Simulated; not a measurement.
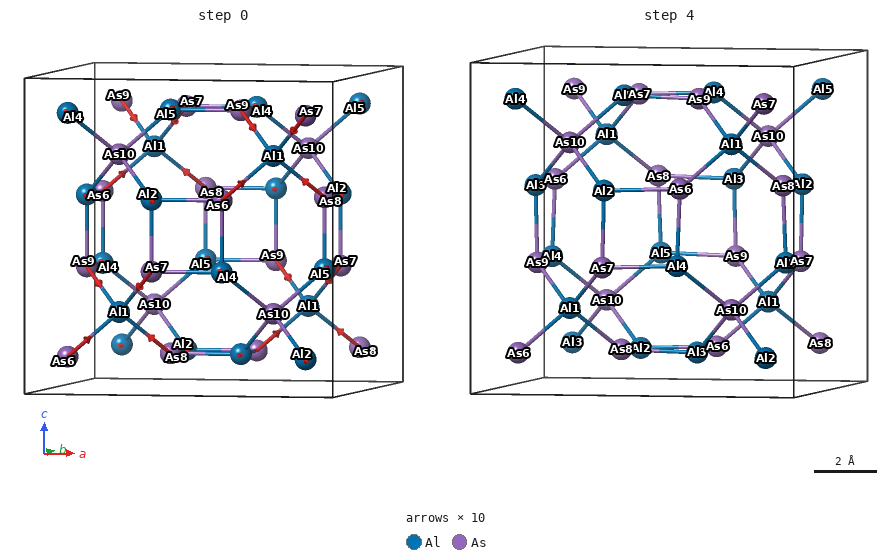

The structure of a crystal of AlAs (a generated structure, set up in F-43m) (coarse preliminary run) before (left) and after (right) a relaxation, at one scale. The red arrows give the displacements (the part carried along by the change of the cell is left out), 10 times their true length.

The picture is a ball-and-stick view of the conventional cell (4 times the calculation's cell), seen from a free direction. Lengths and directions refer to the drawn axes.

Theory: DFT PBE, scalar-relativistic, plane waves, PAW. Set-up: plane-wave cutoff 420 eV; k-point mesh 4 × 4 × 4; occupations gaussian; smearing width 0.1 eV; no spin polarisation; cell and atoms relaxed; force threshold 0.04 eV/Å; at most 70 steps.

**Describe what moved and what it gained.**

After 3 accepted moves (4 points after the start) the energy has fallen by 1.980 eV per cell of the calculation. Largest force component: 2 eV/Å at the start, 0.029 eV/Å at the end. Pressure: 11.53 GPa at the start and 0.18 GPa at the end. The SCF was repeated once at an unchanged geometry on a basis and grid sized afresh for the cell, which shifted the energy by 13.1 meV per cell of the calculation at most. The largest moves relative to the cell, 0.11 Å, are those of As6, As7, As8 and As9. As9 goes along [1 −1 −1]. By element the largest moves are As 0.11 Å, Al 0.02 Å. The drawn cell changes as follows: a = b = c 10.215 → 10.715 Å (+4.9 %); the volume changes by +15.4 %. Among the contacts that change: As6–As7 3.294 → 3.639 Å, Al2–As6 2.329 → 2.499 Å, Al2–As10 2.406 → 2.544 Å, Al1–As6 2.406 → 2.411 Å. Among the angles between lasting bonds that change: Al2–As8–Al3 90.0° → 86.4°, As6–Al4–As7 90.0° → 93.5°, Al1–As8–Al2 125.3° → 127.7°. The space group stays F-43m (No. 216).

The PBE cell relaxation behind this (10 atoms in its input) took 57 s (wall time) on one thread of Arm Neoverse V1, with a peak memory of 0.5 GiB. Launch command: `dft run input.yaml --threads 1 --pin off --max-ram 2560MiB --backend cpu --events-out ev --progress --plain --runs-dir out`. The host was shared with other jobs. The program was a development build.
